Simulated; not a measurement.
GaSe

Input

```
crystal:
  lattice:
    - [3.7553578258, 0.0, 0.0]
    - [-1.8776789129, 3.2522352774, 0.0]
    - [0.0, 0.0, 16.0684377126]
  atoms:
    - { symbol: Ga, position: [0.3333333333, 0.6666666667, 0.4243356501] }
    - { symbol: Ga, position: [0.3333333333, 0.6666666667, 0.5756643499] }
    - { symbol: Ga, position: [0.0, 0.0, 0.0756571588] }
    - { symbol: Ga, position: [0.0, 0.0, 0.9243428412] }
    - { symbol: Se, position: [0.6666666667, 0.3333333333, 0.1477077552] }
    - { symbol: Se, position: [0.6666666667, 0.3333333333, 0.8522922448] }
    - { symbol: Se, position: [0.0, 0.0, 0.3523184668] }
    - { symbol: Se, position: [0.0, 0.0, 0.6476815332] }
  host: atoms
kpoints:
  mp_grid: { grid: [6, 6, 2] }
  band_path:
    path:
      - [0.0, 0.0, 0.0]
      - [0.5, 0.0, 0.0]
      - [0.3333333333, 0.3333333333, 0.0]
      - [0.0, 0.0, 0.5]
      - [0.5, 0.0, 0.5]
      - [0.3333333333, 0.3333333333, 0.5]
    npoints: 1
hamiltonian:
  xc:
    exchange: pbe
    correlation: pbe
    exx: { coeff: inverse_dielectric }
scf:
  occupations: { method: fixed }
  n_extra_bands: 6
output:
  forces: true
  stress: true
  eigenvalues: true
  write_density: true
  write_potential: true
  elf: true
  volumetric_format: npy
```

Launched as:

```sh
dft run input.yaml --threads 8 --pin off --max-ram 12902MiB --backend cpu --events-out ev --progress --plain --runs-dir out
```

Below, planes, directions and counts refer to the conventional cell (a = 3.76 Å, b = 3.76 Å, c = 16.07 Å, α = 90.00°, β = 90.00°, γ = 120.00°).

Space group P-6m2; started from the measured structure prototype, which need not be the ambient phase.

Method: DFT, dielectric-dependent PBE0 (fraction 1/eps_inf of PBE), plane waves, PAW.

What can the converged valence pseudo-density and electron localisation function tell about the bonding?

Ga–Ga (2.43 Å): ρ is about 0.47 e/Å³ halfway; the ELF peaks at about 0.75 between the atoms.

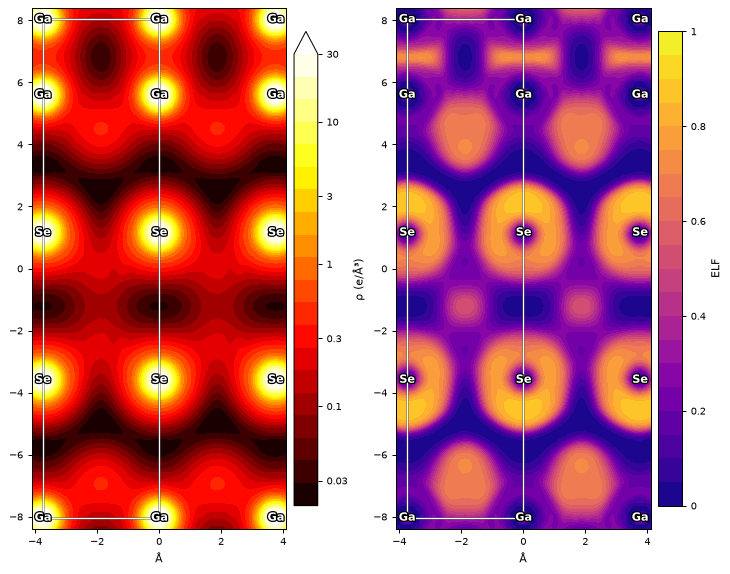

Computed valence pseudo-density and electron localisation function on the (100) plane of the conventional cell, in this order. 

The run behind this (8 atoms in its input) needed 2.8 min of wall time on 8 threads of Intel Xeon Platinum 8488C (Sapphire Rapids), with a peak memory of 4.9 GiB. The machine was shared, so the time is rough. The program was a development build.
